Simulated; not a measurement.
**WC: a changed input and its effect**

System: WC (P-6m2, 2 atoms in the cell).
Method of run A: DFT PBEsol, scalar-relativistic, plane waves, PAW, no spin polarisation.

The structure derives from an entry of the Crystallography Open Database. Text and figures count atoms from 1; the logs count them from 0 in places.

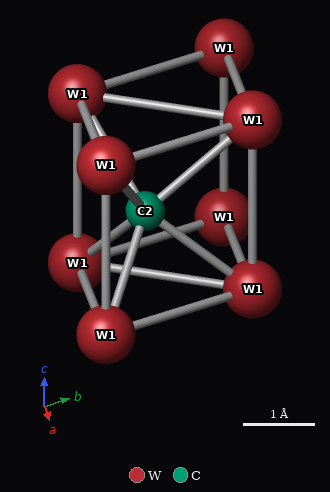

The structure as given in the input (ball-and-stick view of the cell of the calculation, seen at an oblique angle; atoms are numbered from 1 in the order of the input). An atom can appear more than once, as a periodic image. Near neighbours in the periodic cell (some may lie outside the picture): W has 6 C at 2.02 Å and 8 W at 2.60 to 2.67 Å; C has 6 W at 2.02 Å.

The input, run A:
```yaml
crystal:
  lattice:
    - [2.6665405736, 0.0, 0.0]
    - [-1.3332702868, 2.309291877, 0.0]
    - [0.0, 0.0, 2.6014029513]
  atoms:
    - { symbol: W, position: [0.0, 0.0, 0.0] }
    - { symbol: C, position: [0.6666666667, 0.3333333333, 0.5] }
basis:
  ecutwfc: 420
kpoints:
  mp_grid: { grid: [24, 24, 22] }
hamiltonian:
  xc: pbesol
scf:
  occupations: { method: gaussian, width: 0.15 }
output:
  forces: true
  stress: true
  eigenvalues: true
```

Command:
```bash
dft run input.yaml --threads 2 --pin off --max-ram 5120MiB --backend cpu --events-out ev --progress --plain --runs-dir out
```

Hardware: 2 threads of Intel Xeon @ 2.50GHz (Skylake/Cascade Lake), 32 GiB of memory available, shared host.

Output, shortened to warnings, some set-up lines, iterations and results (run A):
```
Basis set: ecut = 420 eV, 315 PW (Γ), exchange–correlation on 36×36×36 points (8 copies of the dense FFT grid, shifted against one another)
Symmetry: 12 space group operations
k-points: 732 of 12672 (time reversal used)
Initial density: superposition of atomic densities (neutral atoms: chi_scale 0, normalization atom), corrected by the library's trained network
[...]
SCF iter   1: F=—  HF=-10501.760280 eV  |F-HF|=—  |Δ(HF+E_count)|=         —  Δρ=1.22e-2  dr2=1.43e-2  ethr=1.77e-3  ⟨swp⟩=5.1  Hψ=47468  notcnv=0
SCF iter   2: F=—  HF=-10501.758903 eV  |F-HF|=—  |Δ(HF+E_count)|=   1.38e-3  Δρ=7.39e-3  dr2=6.09e-3  ethr=7.95e-5  ⟨swp⟩=1.0  Hψ=15372  notcnv=0
SCF iter   3: F=—  HF=-10501.757655 eV  |F-HF|=—  |Δ(HF+E_count)|=   1.25e-3  Δρ=7.72e-4  dr2=5.47e-5  ethr=3.38e-5  ⟨swp⟩=2.2  Hψ=12985  notcnv=0
SCF iter   4: F=—  HF=-10501.757623 eV  |F-HF|=—  |Δ(HF+E_count)|=   3.18e-5  Δρ=1.92e-4  dr2=2.42e-6  ethr=3.04e-7  ⟨swp⟩=2.2  Hψ=15192  notcnv=0
SCF iter   5: F=—  HF=-10501.757623 eV  |F-HF|=—  |Δ(HF+E_count)|=   2.52e-8  Δρ=4.17e-5  dr2=1.68e-7  ethr=1.35e-8  ⟨swp⟩=1.9  Hψ=12573  notcnv=0
SCF iter   6: F=-10501.757623 eV  HF=-10501.757623 eV  |F-HF|=9.37e-9  |Δ(HF+E_count)|=   2.82e-8  Δρ=9.80e-6  dr2=1.35e-8  ethr=5.56e-10  ⟨swp⟩=6.2  Hψ=42489  notcnv=0
SCF 1 converged in 6 iterations: F = -10501.757623 eV  dr2 = 1.35e-8
SCF converged after 6 iterations
Free energy (F): -10501.757623 eV
Harris-Foulkes:  -10501.757623 eV  (|F-HF|=9.37e-9)
Internal energy: -10501.755112 eV  (E = F + TS)
E sigma→0 (E₀):  -10501.756368 eV
Entropy (-TS):   -0.002511 eV (-1.256 meV/atom)
Fermi energy:    27.409677 eV
--- Per-component energies (eV) ---
  E_band       = 54.286752
  E_kinetic    = 570.356264
  E_local      = -478.337634  (includes V_loc(G=0)·N_el)
  E_nonlocal   = 31.755896
  E_hartree    = 188.899993
  E_xc         = -322.902559
  E_vxc        = -310.835015  (∫ρ·V_xc dr)
  E_paw        = -8533.625970  (= ΣΔE_a)
  E_vpaw       = -136.450036  (= ΣTr[D̂ρ^β])
  E_aug_tail   = -0.000040  (compensation charges beyond the density's cutoff)
  E_ewald      = -1958.143955
  E_core_change = 0.242893  (= ΣΔE_core)
  E_smearing   = -0.002511  (= −TS)
  E_closure    = 0.000000  (closes the sum)
  Σ components = -10501.757623   (vs F -10501.757623, Δ=0.00e0)
--- Forces (eV/Å), atoms counted from 1 ---
  atom   1  W     -0.00000000     0.00000000     0.00000000
  atom   2  C      0.00000000     0.00000000     0.00000000
  max |Σ_I F_I| component: 3.15e-16 eV/Å
--- Stress (GPa, compression-positive) ---
      163.438397       0.000000       0.000000
        0.000000     163.438397       0.000000
        0.000000       0.000000     187.992606
  P = ⅓ Tr σ = 171.6231 GPa (1716.231 kbar)
```

For run B the input was changed thus:
```diff
+  max_iter: 100
+magnetization:
+  spin_polarized: true
+  initial_magnetization: 15
```

How does run B compare with run A?

The energy is the same within 0.01 meV per atom. With spin allowed, the absolute moment of the cell comes to 0.00 μB. The SCF takes 11 iterations against 6. On the same kind of shared host run B took about 2.5 times as long. The two runs start from different initial densities, which also moves the count.

Output, shortened to warnings, some set-up lines, iterations and results (run B):
```
Warning: where an SCF of this run starts from atoms to list the orders of its open shells, W (site 0, from 0) starts with 4.00 μB on its 5d shell, in the place of the 7.50 μB that the deck gives it: its open shells can hold no more by Hund's first rule. To start from spheres of the given moment, type scf.initial_density.shell_occupations: []
Warning: where an SCF of this run starts from atoms to list the orders of its open shells, C (site 1, from 0) starts with 2.00 μB on its 2p shell, in the place of the 7.50 μB that the deck gives it: its open shells can hold no more by Hund's first rule. To start from spheres of the given moment, type scf.initial_density.shell_occupations: []
WARN: the starting moments were not kept: the SCF closed with an absolute magnetisation of 6.4e-7 μB, where they sum to 15 μB in size (2 sites). That is at most 0.1 of that sum. Measured as dr2_m measures the in/out step, that magnetisation stands 8.6e-14 eV from none, at or under the dr2_threshold of 1.0e-7 eV: it is no larger than a step whose dr2_m would equal this threshold. The system may …
Basis set: ecut = 420 eV, 315 PW (Γ), exchange–correlation on 36×36×36 points (8 copies of the dense FFT grid, shifted against one another)
Symmetry: 12 space group operations
k-points: 732 of 12672 (time reversal used)
Initial density: superposition of atomic densities (chi_scale 0.1, normalization cell)
[...]
SCF iter   1: F=—  HF=-10294.959585 eV  |F-HF|=—  |Δ(HF+E_count)|=         —  Δρ=4.05e-1 (↑3.33e-1 ↓4.05e-1)  dr2=9.10e0  dr2_m=1.80e1  M=15.000 μB ∫|m|=15.000 μB  β_m=0.30  …
SCF iter   2: F=—  HF=-10497.267974 eV  |F-HF|=—  |Δ(HF+E_count)|=         —  Δρ=3.08e-1 (↑2.93e-1 ↓3.08e-1)  dr2=4.76e-1  dr2_m=1.31e1  M=0.363 μB ∫|m|=0.391 μB  β_m=0.30  …
SCF iter   3: F=—  HF=-10498.931200 eV  |F-HF|=—  |Δ(HF+E_count)|=    1.66e0  Δρ=2.18e-1 (↑2.09e-1 ↓2.18e-1)  dr2=2.20e-1  dr2_m=6.60e0  M=0.236 μB ∫|m|=0.260 μB  β_m=0.65  …
SCF iter   4: F=—  HF=-10501.742264 eV  |F-HF|=—  |Δ(HF+E_count)|=    2.81e0  Δρ=7.63e-3 (↑7.63e-3 ↓3.17e-3)  dr2=1.07e-2  dr2_m=2.11e-3  M=0.007 μB ∫|m|=0.016 μB  β_m=0.61  …
SCF iter   5: F=—  HF=-10501.748008 eV  |F-HF|=—  |Δ(HF+E_count)|=   5.74e-3  Δρ=3.11e-3 (↑3.11e-3 ↓2.45e-3)  dr2=2.13e-3  dr2_m=6.36e-4  M=0.003 μB ∫|m|=0.008 μB  β_m=0.81  …
SCF iter   6: F=—  HF=-10501.756934 eV  |F-HF|=—  |Δ(HF+E_count)|=   8.93e-3  Δρ=8.17e-4 (↑5.44e-4 ↓8.17e-4)  dr2=1.04e-4  dr2_m=3.80e-5  M=0.001 μB ∫|m|=0.002 μB  β_m=0.81  …
SCF iter   7: F=—  HF=-10501.757487 eV  |F-HF|=—  |Δ(HF+E_count)|=   5.53e-4  Δρ=4.26e-4 (↑4.26e-4 ↓3.49e-4)  dr2=9.13e-5  dr2_m=3.84e-6  M=0.000 μB ∫|m|=0.001 μB  β_m=0.82  …
SCF iter   8: F=—  HF=-10501.757621 eV  |F-HF|=—  |Δ(HF+E_count)|=   1.34e-4  Δρ=6.71e-5 (↑6.71e-5 ↓4.26e-5)  dr2=1.71e-6  dr2_m=8.35e-8  M=0.000 μB ∫|m|=0.000 μB  β_m=0.91  …
SCF iter   9: F=—  HF=-10501.757623 eV  |F-HF|=—  |Δ(HF+E_count)|=   2.57e-6  Δρ=5.25e-6 (↑5.25e-6 ↓3.97e-6)  dr2=1.14e-8  dr2_m=9.47e-10  M=-0.000 μB ∫|m|=0.000 μB  β_m=0.86 …
SCF iter  10: F=—  HF=-10501.757623 eV  |F-HF|=—  |Δ(HF+E_count)|=   2.22e-9  Δρ=1.43e-6 (↑1.43e-6 ↓7.03e-7)  dr2=6.03e-10  dr2_m=3.93e-11  M=-0.000 μB ∫|m|=0.000 μB  …
SCF iter  11: F=-10501.757623 eV  HF=-10501.757623 eV  |F-HF|=3.09e-11  |Δ(HF+E_count)|=  3.64e-10  Δρ=2.47e-7 (↑2.47e-7 ↓2.35e-7)  dr2=3.47e-11  dr2_m=1.57e-12  M=-0.000 μB …
SCF 1 converged in 11 iterations: F = -10501.757623 eV  dr2 = 3.47e-11
WARN: the starting moments were not kept: the SCF closed with an absolute magnetisation of 6.4e-7 μB, where they sum to 15 μB in size (2 sites). That is at most 0.1 of that sum. Measured as dr2_m measures the in/out step, that magnetisation stands 8.6e-14 eV from none, at or under the dr2_threshold …
SCF converged after 11 iterations
Magnetization: -0.0000 μB (9.0000 up, 9.0000 down)
Absolute magnetization: 0.0000 μB (∫|ρ↑−ρ↓|, with the PAW one-centre terms)
Spin contamination: 0.0000 ħ² per cell (⟨S²⟩ above its minimum at these occupations)
Per-site moments (μB) at R_I (Å): [(9.184941022047116e-8, 0.8313661494971848), (-1.266059663260861e-7, 0.8313661494971848)]
Free energy (F): -10501.757623 eV
Harris-Foulkes:  -10501.757623 eV  (|F-HF|=3.09e-11)
Internal energy: -10501.755112 eV  (E = F + TS)
E sigma→0 (E₀):  -10501.756368 eV
Entropy (-TS):   -0.002511 eV (-1.256 meV/atom)
Fermi energy:    27.409738 eV
--- Per-component energies (eV) ---
  E_band       = 54.288321
  E_kinetic    = 570.355486
  E_local      = -478.335725  (includes V_loc(G=0)·N_el)
  E_nonlocal   = 31.755525
  E_hartree    = 188.898825
  E_xc         = -322.902450
  E_vxc        = -310.834908  (∫ρ·V_xc dr)
  E_paw        = -8533.625670  (= ΣΔE_a)
  E_vpaw       = -136.449720  (= ΣTr[D̂ρ^β])
[...]
```

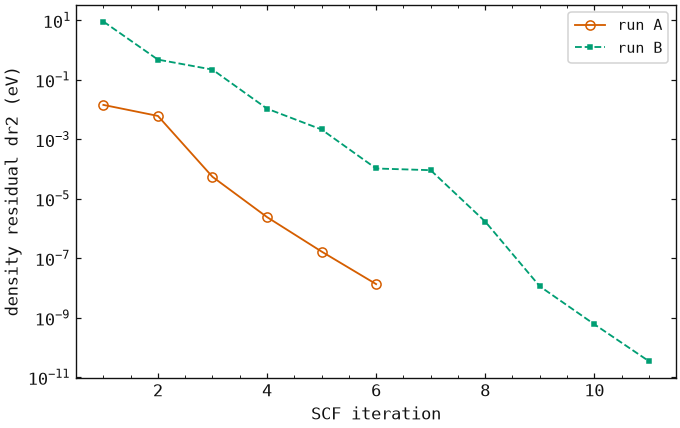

Convergence of the two runs: density residual dr2 against the SCF iteration. Run A takes 6 iterations in all, and run B takes 11.

The two runs side by side:

| quantity | run A | run B |
| --- | --- | --- |
| outcome | converged | converged |
| free energy per atom (eV) | −5250.8788 | −5250.8788 |
| energy per atom, smearing taken to zero (eV) | −5250.8782 | −5250.8782 |
| gap on the mesh (eV) | 0.00 | 0.00 |
| pressure (GPa) | 171.62 | 171.62 |
| largest force (eV/Å) | 0.000 | 0.000 |
| SCF iterations | 6 | 11 |
| irreducible k-points | 732 | 732 |
| plane waves at Γ | 315 | 315 |
| net moment of the cell (μB) | – | 0.00 |
| absolute moment of the cell (μB) | – | 0.00 |
| wall time (shared host) | 13 s | 34 s |

For run A: Spin–orbit coupling is left out, which matters for W. The cell is under a pressure of 172 GPa at this level, so it is not at its volume of zero pressure. For run B: The input was spoiled on purpose: a spin that needn't suit the system (`magnetization`). It hardly changed the energy here: the run converged to that of the sound run within 1 meV per atom. Warnings: starting moments were lost or changed.
